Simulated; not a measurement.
# Ti₆ZnO₁₀: geometry relaxation (part 3 of 3)

The same run, continued: Ti₆ZnO₁₀ (slab, 17 atoms in the cell); DFT PBEsol, scalar-relativistic, plane waves, PAW, no spin polarisation; cutoff 420 eV, 8×5×1 k-mesh, Gaussian smearing of 0.05 eV. The structure derives from an entry of the Crystallography Open Database. The input holds or restrains some coordinates. Forces given for the steps count only the free coordinates. It belongs to a series of runs on one base structure; here: Zn put at a hollow Ti-O-O site.

Geometry of the input (Å; fractional positions):
```
3.7707  0.0000  0.0000
-1.8853  5.1320  0.0000
0.0000  0.0000  26.8908
Ti 0.1350  0.2699  0.3161
O  0.5983  0.1966  0.3216
O  0.9554  0.9107  0.3432
Ti 0.4187  0.8374  0.3487
O  0.2391  0.4782  0.3758
O  0.4495  0.8990  0.4194
Ti 0.2699  0.5398  0.4465
O  0.7333  0.4665  0.4520
O  0.0886  0.1772  0.4759
Ti 0.5523  0.1046  0.4782
O  0.3709  0.7421  0.5095
O  0.5976  0.1957  0.5542
Ti 0.4087  0.8184  0.5754
O  0.9109  0.8225  0.5912
O  0.2447  0.4899  0.6163
Ti 0.7236  0.4471  0.6005
Zn 0.9597  0.2532  0.6870
```

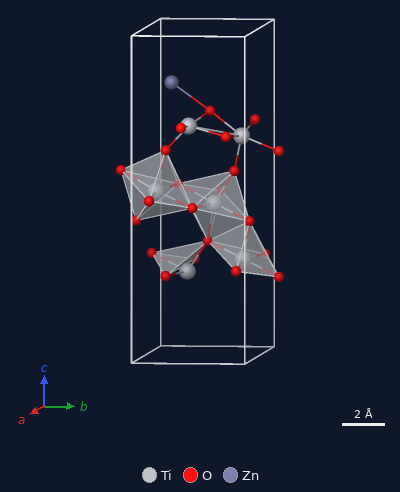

The geometry at step 8 of the log (polyhedral view of the cell of the calculation, with the vacuum cut short, seen slightly off an axis; polyhedra are completed across the faces of the cell).

**What the program printed, continued**
```
  k-point 20: bands = ["-56.5507", "-56.4889", "-56.2988", "-56.1326", "-56.0068", "-55.9239", "-33.1593", "-33.1036", "-32.9739", "-32.9615", "-32.9174", "-32.8797", "-32.8064", "-32.7966", "-32.7827", "-32.7679", "-32.6453", "-32.6054", "-32.5371", "-32.5252", "-32.4615", "-32.2504", "-32.2349", "-32.1423", "-17.6927", "-17.4128", "-17.2736", "-17.2213", "-17.1630", "-17.0515", "-16.9755", "-16.8877", "-16.7236", "-16.6528", "-5.6607", "-5.4312", "-5.3273", "-5.2322", "-5.1648", "-5.1031", "-5.0404", "-4.9534", "-4.9018", "-4.8672", "-4.7827", "-4.6256", "-4.6028", "-4.5660", "-4.5153", "-4.4324", "-4.2553", "-4.2181", "-4.1201", "-3.9313", "-3.7539", "-3.6287", "-3.4550", "-3.3229", "-3.2447", "-3.2072", "-3.0302", "-2.9202", "-2.8839", "-2.6948", "-2.3542", "-1.9246", "-1.8068", "-1.3496", "-1.2264", "1.0172", "1.4316", "1.8849", "2.3037", "2.4573", "2.5940", "2.6933", "2.7533", "2.8729", "2.9677", "3.0746", "3.1503", "3.2601", "3.4222", "3.5588", "3.6661", "3.8153", "3.8506", "3.8960", "4.0666"]
--- Relaxed structure (14 steps of the walk, 13 accepted, 0 SCFs on fresh bases) ---
  F+E_penalty+E_count = -23750.34221102 eV   max|allowed force component| = 1.075e-2 eV/Å
  atoms:
    - { symbol: Ti, position: [0.13495854330000004, 0.2699170867, 0.31609358690000006] }
    - { symbol: O, position: [0.598297799, 0.1965955981, 0.32162069540000005] }
    - { symbol: O, position: [0.9553589234, 0.9107178469, 0.34317068550000007] }
    - { symbol: Ti, position: [0.4186981792, 0.8373963583, 0.34869779410000007] }
    - { symbol: O, position: [0.2390985593, 0.4781971186, 0.37577489270000003] }
    - { symbol: O, position: [0.44951670660000004, 0.8990334131, 0.41943331700000014] }
    - { symbol: Ti, position: [0.2699170867, 0.5398341733, 0.44651041560000004] }
    - { symbol: O, position: [0.7332563424, 0.46651268469999996, 0.45203752420000004] }
    - { symbol: O, position: [0.0889409231174627, 0.17788184168177104, 0.47589307074778064] }
    - { symbol: Ti, position: [0.5521412921868049, 0.10416044252548065, 0.477507270015834] }
    - { symbol: O, position: [0.37316009654243537, 0.7464650031565789, 0.5095587943524128] }
    - { symbol: O, position: [0.5993154511977892, 0.19851020847374062, 0.5542111551276115] }
    - { symbol: Ti, position: [0.41032657342091583, 0.8204327778600449, 0.5757669686706001] }
    - { symbol: O, position: [0.9028658651833537, 0.8057882160869221, 0.5893865978876413] }
    - { symbol: O, position: [0.25236251013056127, 0.5046581508113577, 0.617080414451235] }
    - { symbol: Ti, position: [0.7148944276992495, 0.42956089278083337, 0.6036331069466395] }
    - { symbol: Zn, position: [1.0548749630861436, 0.10469177358866487, 0.6608712904858823] }
```

**Trajectory as extended XYZ (Å, eV, eV/Å), 12 of the 14 frames kept, from step=1 to step=14**
```
17
Lattice="3.7707 0.0000 0.0000 -1.8853 5.1320 0.0000 0.0000 0.0000 26.8908" Properties=species:S:1:pos:R:3:forces:R:3 step=1 energy=-23750.15603
Ti    0.0000    1.3852    8.5000   -0.0002   0.4611   2.7290
O     1.8853    1.0089    8.6486   -0.0011   0.3721  -1.5260
O     1.8853    4.6738    9.2281    0.0036  -0.3392  -0.7733
Ti    0.0000    4.2975    9.3768   -0.0004   0.1151   1.3214
O     0.0000    2.4541   10.1049   -0.0034  -1.1956  -1.5183
O     0.0000    4.6139   11.2789   -0.0014   0.3585   0.3771
Ti    0.0000    2.7704   12.0070    0.0065   0.2865  -0.7791
O     1.8853    2.3942   12.1556   -0.0047  -0.0830   0.1298
O    -0.0001    0.9092   12.7976    0.0020  -0.0050   0.0151
Ti    1.8853    0.5367   12.8580   -0.0012   0.0037  -0.1075
O    -0.0005    3.8087   13.7003   -0.0083  -0.0709   0.2762
O     1.8844    1.0045   14.9037    0.0123   0.0236  -0.0043
Ti   -0.0020    4.1998   15.4728    0.0177   0.1824  -0.1190
O     1.8840    4.2210   15.8974    0.0505  -0.0200  -0.0185
O    -0.0008    2.5140   16.5737    0.2382   0.3249  -0.3659
Ti    1.8855    2.2947   16.1490   -0.2655  -0.1962   0.3269
Zn    3.1416    1.2992   18.4737   -0.0446  -0.2174   0.0365
17
Lattice="3.7707 0.0000 0.0000 -1.8853 5.1320 0.0000 0.0000 0.0000 26.8908" Properties=species:S:1:pos:R:3:forces:R:3 step=2 energy=-23750.20996
Ti    0.0000    1.3852    8.5000   -0.0008   0.4529   2.7263
O     1.8853    1.0089    8.6486   -0.0008   0.3714  -1.5235
O     1.8853    4.6738    9.2281    0.0038  -0.3356  -0.7730
Ti    0.0000    4.2975    9.3768   -0.0002   0.1144   1.3387
O     0.0000    2.4541   10.1049   -0.0030  -1.2000  -1.5199
O     0.0000    4.6139   11.2789   -0.0023   0.3661   0.3541
Ti    0.0000    2.7704   12.0070    0.0059   0.3104  -0.7480
O     1.8853    2.3942   12.1556   -0.0028  -0.0664   0.1191
O     0.0001    0.9093   12.7977   -0.0001  -0.0191   0.0149
Ti    1.8855    0.5374   12.8561    0.0020   0.0061  -0.1305
O    -0.0004    3.8090   13.7060   -0.0049  -0.0066   0.2221
O     1.8849    1.0280   14.8996    0.0070   0.0038   0.0223
Ti    0.0009    4.2278   15.4691   -0.0067   0.0832  -0.0394
O     1.8873    4.2318   15.8965    0.0232   0.0112  -0.0187
O    -0.0026    2.5412   16.5574    0.1885   0.2317  -0.1788
Ti    1.8792    2.3035   16.1604   -0.1978  -0.1242   0.1363
Zn    3.1434    1.1302   18.3778   -0.0112  -0.1986  -0.0023
17
Lattice="3.7707 0.0000 0.0000 -1.8853 5.1320 0.0000 0.0000 0.0000 26.8908" Properties=species:S:1:pos:R:3:forces:R:3 step=3 energy=-23750.25569
Ti    0.0000    1.3852    8.5000   -0.0016   0.4497   2.7148
O     1.8853    1.0089    8.6486   -0.0003   0.3729  -1.5218
O     1.8853    4.6738    9.2281    0.0045  -0.3323  -0.7645
Ti    0.0000    4.2975    9.3768   -0.0005   0.1016   1.3303
O     0.0000    2.4541   10.1049   -0.0036  -1.2079  -1.4875
O     0.0000    4.6139   11.2789   -0.0035   0.3675   0.3589
Ti    0.0000    2.7704   12.0070    0.0062   0.3439  -0.6785
O     1.8853    2.3942   12.1556   -0.0044  -0.0478   0.1153
O     0.0001    0.9072   12.7970   -0.0029  -0.0079   0.0089
Ti    1.8856    0.5377   12.8506    0.0054  -0.0208  -0.0603
O    -0.0022    3.8118   13.7223   -0.0020   0.0319   0.0410
O     1.8835    1.0485   14.9007    0.0009   0.0357   0.0521
Ti   -0.0005    4.2568   15.4748   -0.0184   0.0137  -0.0172
O     1.8866    4.2438   15.9009    0.0190  -0.0015  -0.0138
O    -0.0013    2.5763   16.5511    0.0376   0.0659  -0.0124
Ti    1.8707    2.3108   16.1760   -0.0442  -0.0225   0.0108
Zn    3.1581    0.9546   18.2943    0.0078  -0.1423  -0.0762
17
Lattice="3.7707 0.0000 0.0000 -1.8853 5.1320 0.0000 0.0000 0.0000 26.8908" Properties=species:S:1:pos:R:3:forces:R:3 step=5 energy=-23750.30807
Ti    0.0000    1.3852    8.5000   -0.0021   0.4511   2.7000
O     1.8853    1.0089    8.6486    0.0006   0.3778  -1.5245
O     1.8853    4.6738    9.2281    0.0053  -0.3317  -0.7465
Ti    0.0000    4.2975    9.3768   -0.0017   0.0853   1.2552
O     0.0000    2.4541   10.1049   -0.0051  -1.1956  -1.4288
O     0.0000    4.6139   11.2789   -0.0042   0.3661   0.3593
Ti    0.0000    2.7704   12.0070    0.0056   0.3185  -0.6366
O     1.8853    2.3942   12.1556   -0.0137  -0.0149   0.1098
O    -0.0007    0.9081   12.7981   -0.0010   0.0146  -0.0093
Ti    1.8857    0.5382   12.8407    0.0037  -0.0190   0.0394
O    -0.0055    3.8252   13.7270    0.0050   0.0287  -0.0470
O     1.8774    1.0600   14.9061   -0.0073   0.0728   0.0252
Ti   -0.0092    4.2696   15.4811   -0.0214  -0.0420   0.0028
O     1.8819    4.2432   15.8902    0.0049  -0.0256  -0.0186
O    -0.0071    2.6008   16.5683   -0.0247   0.0119   0.0450
Ti    1.8622    2.3105   16.1910    0.0244  -0.0663  -0.0625
Zn    3.2161    0.6607   18.0471    0.0316  -0.0315  -0.0631
17
Lattice="3.7707 0.0000 0.0000 -1.8853 5.1320 0.0000 0.0000 0.0000 26.8908" Properties=species:S:1:pos:R:3:forces:R:3 step=6 energy=-23750.31981
Ti    0.0000    1.3852    8.5000   -0.0025   0.4527   2.7043
O     1.8853    1.0089    8.6486    0.0005   0.3790  -1.5276
O     1.8853    4.6738    9.2281    0.0053  -0.3333  -0.7442
Ti    0.0000    4.2975    9.3768   -0.0027   0.0868   1.2238
O     0.0000    2.4541   10.1049   -0.0045  -1.1792  -1.4342
O     0.0000    4.6139   11.2789   -0.0037   0.3604   0.3358
Ti    0.0000    2.7704   12.0070    0.0058   0.2699  -0.6825
O     1.8853    2.3942   12.1556   -0.0154  -0.0139   0.1090
O    -0.0009    0.9105   12.7968   -0.0057  -0.0007   0.0024
Ti    1.8859    0.5374   12.8395    0.0017   0.0243  -0.0390
O    -0.0062    3.8272   13.7140    0.0047   0.0087  -0.0433
O     1.8715    1.0513   14.9000   -0.0015  -0.0391  -0.1003
Ti   -0.0161    4.2513   15.4718   -0.0015  -0.0703   0.1560
O     1.8774    4.2146   15.8689   -0.0125   0.0298  -0.0485
O    -0.0107    2.5919   16.5702   -0.0385   0.0283  -0.0112
Ti    1.8603    2.2855   16.1859    0.0382  -0.0418   0.1192
Zn    3.3134    0.5567   17.9128    0.0324   0.0381  -0.0199
17
Lattice="3.7707 0.0000 0.0000 -1.8853 5.1320 0.0000 0.0000 0.0000 26.8908" Properties=species:S:1:pos:R:3:forces:R:3 step=7 energy=-23750.32799
Ti    0.0000    1.3852    8.5000   -0.0014   0.4577   2.7041
O     1.8853    1.0089    8.6486   -0.0003   0.3801  -1.5306
O     1.8853    4.6738    9.2281    0.0040  -0.3361  -0.7410
Ti    0.0000    4.2975    9.3768   -0.0023   0.0835   1.1926
O     0.0000    2.4541   10.1049   -0.0028  -1.1671  -1.4315
O     0.0000    4.6139   11.2789   -0.0024   0.3557   0.3589
Ti    0.0000    2.7704   12.0070    0.0036   0.2501  -0.6350
O     1.8853    2.3942   12.1556   -0.0097  -0.0418   0.1115
O    -0.0009    0.9112   12.7968    0.0030  -0.0001  -0.0033
Ti    1.8865    0.5361   12.8389   -0.0034  -0.0208   0.0528
O    -0.0026    3.8232   13.7137   -0.0030   0.0389  -0.0242
O     1.8744    1.0250   14.9048   -0.0004   0.0575   0.0094
Ti   -0.0139    4.2186   15.4856    0.0354   0.0117  -0.0317
O     1.8805    4.1761   15.8703   -0.0361  -0.0372  -0.0257
O    -0.0055    2.5709   16.5843   -0.0485   0.0327   0.0108
Ti    1.8687    2.2432   16.2094    0.0346  -0.1323  -0.0236
Zn    3.4663    0.5057   17.8343    0.0300   0.0668   0.0063
17
Lattice="3.7707 0.0000 0.0000 -1.8853 5.1320 0.0000 0.0000 0.0000 26.8908" Properties=species:S:1:pos:R:3:forces:R:3 step=8 energy=-23750.33746
Ti    0.0000    1.3852    8.5000   -0.0002   0.4590   2.7048
O     1.8853    1.0089    8.6486   -0.0008   0.3795  -1.5306
O     1.8853    4.6738    9.2281    0.0028  -0.3385  -0.7426
Ti    0.0000    4.2975    9.3768   -0.0018   0.0883   1.1813
O     0.0000    2.4541   10.1049   -0.0020  -1.1534  -1.4372
O     0.0000    4.6139   11.2789   -0.0005   0.3477   0.3411
Ti    0.0000    2.7704   12.0070    0.0022   0.2325  -0.6464
O     1.8853    2.3942   12.1556   -0.0038  -0.0431   0.1098
O    -0.0007    0.9119   12.7966    0.0057   0.0051  -0.0032
Ti    1.8869    0.5360   12.8396   -0.0069  -0.0107   0.0041
O    -0.0002    3.8264   13.7041   -0.0103  -0.0027  -0.0199
O     1.8776    1.0125   14.8995    0.0046   0.0118  -0.0214
Ti   -0.0105    4.2017   15.4812    0.0636   0.0486   0.0316
O     1.8815    4.1450   15.8587   -0.0553  -0.0638  -0.0255
O    -0.0032    2.5665   16.5802   -0.0501   0.0464   0.0120
Ti    1.8759    2.2074   16.2184    0.0211  -0.0362   0.0142
Zn    3.6480    0.5132   17.7648    0.0318   0.0288   0.0274
17
Lattice="3.7707 0.0000 0.0000 -1.8853 5.1320 0.0000 0.0000 0.0000 26.8908" Properties=species:S:1:pos:R:3:forces:R:3 step=9 energy=-23750.33991
Ti    0.0000    1.3852    8.5000    0.0003   0.4655   2.7069
O     1.8853    1.0089    8.6486   -0.0014   0.3781  -1.5299
O     1.8853    4.6738    9.2281    0.0028  -0.3429  -0.7473
Ti    0.0000    4.2975    9.3768   -0.0015   0.0919   1.1763
O     0.0000    2.4541   10.1049   -0.0024  -1.1414  -1.4386
O     0.0000    4.6139   11.2789    0.0005   0.3481   0.3287
Ti    0.0000    2.7704   12.0070    0.0024   0.2584  -0.5932
O     1.8853    2.3942   12.1556   -0.0090  -0.0303   0.0990
O    -0.0007    0.9137   12.7958    0.0039  -0.0004  -0.0003
Ti    1.8861    0.5368   12.8401   -0.0087  -0.0442   0.0095
O    -0.0024    3.8312   13.7011   -0.0092   0.0005   0.0066
O     1.8784    1.0136   14.8985    0.0002  -0.0080   0.0168
Ti   -0.0102    4.2019   15.4860    0.0348   0.0243  -0.0460
O     1.8743    4.1228   15.8550   -0.0108  -0.0158  -0.0081
O    -0.0111    2.5822   16.5911   -0.0185   0.0024   0.0385
Ti    1.8754    2.1871   16.2371    0.0543   0.0385  -0.0492
Zn    3.8414    0.5280   17.7421   -0.0376  -0.0249   0.0302
17
Lattice="3.7707 0.0000 0.0000 -1.8853 5.1320 0.0000 0.0000 0.0000 26.8908" Properties=species:S:1:pos:R:3:forces:R:3 step=10 energy=-23750.32441 accepted=F
Ti    0.0000    1.3852    8.5000    0.0015   0.4779   2.6790
O     1.8853    1.0089    8.6486   -0.0018   0.3773  -1.5226
O     1.8853    4.6738    9.2281    0.0026  -0.3455  -0.7172
Ti    0.0000    4.2975    9.3768   -0.0009   0.0822   1.0685
O     0.0000    2.4541   10.1049   -0.0036  -1.1760  -1.3760
O     0.0000    4.6139   11.2789   -0.0022   0.3968   0.2950
Ti    0.0000    2.7704   12.0070    0.0060   0.1763  -0.5418
O     1.8853    2.3942   12.1556   -0.0166  -0.0390   0.1064
O    -0.0008    0.9169   12.8245   -0.0048   0.0149  -0.0739
Ti    1.8831    0.5268   12.8248   -0.0029   0.1104   0.2261
O    -0.0054    3.8440   13.7048    0.0397  -0.0189  -0.0433
O     1.8795    1.0250   14.9675    0.0627   0.0080  -0.2885
Ti    0.0142    4.2341   15.4818   -0.1457  -0.1572   0.1450
O     1.8899    4.1390   15.8453    0.1377   0.1342  -0.0001
O     0.0085    2.6264   16.6357    0.1298   0.0453  -0.0965
Ti    1.9073    2.2310   16.2712   -0.2026  -0.0842   0.1007
Zn    3.8175    0.5534   17.7836    0.0011  -0.0023   0.0391
17
Lattice="3.7707 0.0000 0.0000 -1.8853 5.1320 0.0000 0.0000 0.0000 26.8908" Properties=species:S:1:pos:R:3:forces:R:3 step=12 energy=-23750.34192
Ti    0.0000    1.3852    8.5000    0.0011   0.4601   2.7076
O     1.8853    1.0089    8.6486   -0.0016   0.3788  -1.5308
O     1.8853    4.6738    9.2281    0.0024  -0.3400  -0.7472
Ti    0.0000    4.2975    9.3768   -0.0010   0.0938   1.1900
O     0.0000    2.4541   10.1049   -0.0021  -1.1482  -1.4389
O     0.0000    4.6139   11.2789    0.0016   0.3625   0.3537
Ti    0.0000    2.7704   12.0070    0.0038   0.2682  -0.5900
O     1.8853    2.3942   12.1556    0.0011  -0.0350   0.1048
O     0.0003    0.9143   12.7982   -0.0006  -0.0087   0.0052
Ti    1.8860    0.5361   12.8420   -0.0039  -0.0365  -0.0003
O     0.0001    3.8309   13.7048   -0.0006   0.0197   0.0247
O     1.8856    1.0205   14.9080    0.0013   0.0030  -0.0045
Ti    0.0008    4.2117   15.4877   -0.0057   0.0092  -0.0575
O     1.8856    4.1378   15.8555    0.0036   0.0045  -0.0064
O     0.0003    2.5914   16.5977    0.0018   0.0013   0.0110
Ti    1.8859    2.2074   16.2370   -0.0064  -0.0228  -0.0215
Zn    3.7671    0.5465   17.7821    0.0052  -0.0097  -0.0002
17
Lattice="3.7707 0.0000 0.0000 -1.8853 5.1320 0.0000 0.0000 0.0000 26.8908" Properties=species:S:1:pos:R:3:forces:R:3 step=13 energy=-23750.34221
Ti    0.0000    1.3852    8.5000    0.0012   0.4615   2.7075
O     1.8853    1.0089    8.6486   -0.0017   0.3785  -1.5304
O     1.8853    4.6738    9.2281    0.0024  -0.3405  -0.7456
Ti    0.0000    4.2975    9.3768   -0.0010   0.0918   1.1820
O     0.0000    2.4541   10.1049   -0.0021  -1.1474  -1.4408
O     0.0000    4.6139   11.2789    0.0010   0.3498   0.3279
Ti    0.0000    2.7704   12.0070    0.0035   0.2431  -0.6049
O     1.8853    2.3942   12.1556   -0.0022  -0.0369   0.1049
O     0.0000    0.9129   12.7971    0.0025   0.0002   0.0003
Ti    1.8856    0.5346   12.8405   -0.0031   0.0024  -0.0033
O    -0.0003    3.8309   13.7024   -0.0002  -0.0025  -0.0065
O     1.8856    1.0188   14.9032    0.0007   0.0022  -0.0045
Ti    0.0004    4.2105   15.4828    0.0007   0.0007   0.0109
O     1.8852    4.1353   15.8491   -0.0002   0.0013  -0.0029
O     0.0001    2.5899   16.5938   -0.0033   0.0021   0.0040
Ti    1.8858    2.2045   16.2322    0.0017  -0.0060  -0.0007
Zn    3.7802    0.5373   17.7713    0.0001  -0.0002   0.0022
17
Lattice="3.7707 0.0000 0.0000 -1.8853 5.1320 0.0000 0.0000 0.0000 26.8908" Properties=species:S:1:pos:R:3:forces:R:3 step=14 energy=-23750.34221
Ti    0.0000    1.3852    8.5000    0.0012   0.4616   2.7074
O     1.8853    1.0089    8.6486   -0.0017   0.3785  -1.5304
O     1.8853    4.6738    9.2281    0.0024  -0.3405  -0.7456
Ti    0.0000    4.2975    9.3768   -0.0010   0.0918   1.1820
O     0.0000    2.4541   10.1049   -0.0021  -1.1473  -1.4408
O     0.0000    4.6139   11.2789    0.0010   0.3498   0.3278
Ti    0.0000    2.7704   12.0070    0.0035   0.2430  -0.6048
O     1.8853    2.3942   12.1556   -0.0022  -0.0369   0.1049
O     0.0000    0.9129   12.7971    0.0025   0.0002   0.0003
Ti    1.8856    0.5346   12.8405   -0.0031   0.0024  -0.0034
O    -0.0003    3.8309   13.7024   -0.0002  -0.0026  -0.0067
O     1.8856    1.0188   14.9032    0.0007   0.0024  -0.0043
Ti    0.0004    4.2105   15.4828    0.0007   0.0007   0.0107
O     1.8852    4.1353   15.8491   -0.0002   0.0012  -0.0028
O     0.0001    2.5899   16.5938   -0.0033   0.0019   0.0041
Ti    1.8858    2.2045   16.2322    0.0017  -0.0061  -0.0006
Zn    3.7802    0.5373   17.7713    0.0001  -0.0002   0.0022
```

**Summary**

| quantity | value |
| --- | --- |
| outcome | converged under the restraints of the input |
| electrons treated | 144 |
| free energy | −23750.3422 eV |
| work function, top face | 3.96 eV |
| work function, bottom face | 3.08 eV |
| Fermi energy | 2.012 eV |
| gap on the k-point mesh | none (metallic) |
| final volume | 520.37 Å³ |
| work function (upper face) | 3.96 eV |
| largest force (length of the vector) at the end, held atoms and coordinates included | 2.746 eV/Å |
| hardware | 2 threads of Intel Xeon @ 2.50GHz (Skylake/Cascade Lake), 192 GiB of memory available, shared host |
| wall time | 21 min (CPU time 40 min) |
| peak memory | 1.4 GiB |

**Notes**

Warnings of the run: the exchange-correlation potential is rough where the density is thin.
